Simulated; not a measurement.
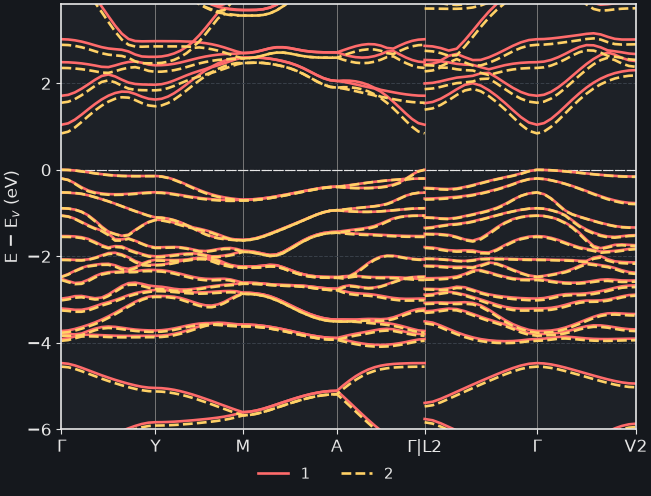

Band structures of Ga₂Se₃, space group Cc (No. 9), 10 atoms in the cell, by two methods on the same cell. Each is counted from its own valence-band top.

Which curve is which? The methods: LDA, PBE.

Answer. 1 is PBE; 2 is LDA. PBE gives a gap of 1.04 eV along the path and LDA gives a gap of 0.84 eV along the path.

Settings. PBE: DFT PBE, scalar-relativistic, plane waves, PAW, no spin polarisation, 6×6×4 k mesh, 420 eV cutoff. LDA: DFT LDA, scalar-relativistic, plane waves, PAW, no spin polarisation, 6×6×4 k mesh, 420 eV cutoff.

Run times: of two timed runs behind this, the shorter took 5 min of wall time and the longer 10 min, on 2 threads of Intel Xeon Platinum 8488C (Sapphire Rapids) or Intel Xeon at 2.5 GHz (Skylake/Cascade Lake). Shared hosts; development build.
